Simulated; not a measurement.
CdS

```
CELL_PARAMETERS angstrom
4.16456 0.00000 0.00000
-2.08228 3.60661 0.00000
0.00000 0.00000 6.76624
ATOMIC_POSITIONS crystal
Cd 0.66667 0.33333 0.50005
Cd 0.33333 0.66667 0.00005
S 0.66667 0.33333 0.87695
S 0.33333 0.66667 0.37695
```

Space group P6₃mc; a cell that goes back to a database of computed crystals (as listed there, or changed since), not necessarily the ambient phase; started from the database structure prototype, which need not be the ambient phase.

Level of theory: DFT, HSE06, plane waves, PAW.

### What can the converged valence pseudo-density and electron localisation function tell about the bonding?

Cd–S (2.55 Å): the density is about 0.4 e/Å³ at the midpoint; the ELF peaks at about 0.90 in the valence shell of S, 0.9 Å from its nucleus, and is about 0.35 at the midpoint.

### Metal or insulator at this level of theory?

It is gapped, with a Kohn–Sham gap of 2.2 eV on the k-point mesh (the band edges may lie off the mesh, which would make the gap smaller).

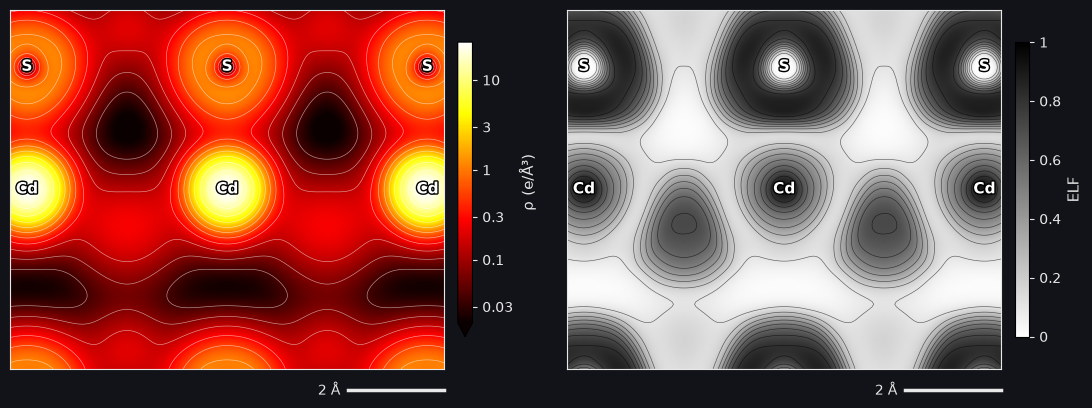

Computed valence pseudo-density and electron localisation function on the (010) plane of the conventional cell, in this order. 

Run time: the HSE06 single point behind this (4 atoms in its input) needed 69 s of wall time on one NVIDIA H100 GPU, with 2 threads of AMD EPYC 7R13 (Zen 3). The host was shared, and the program was a development build.
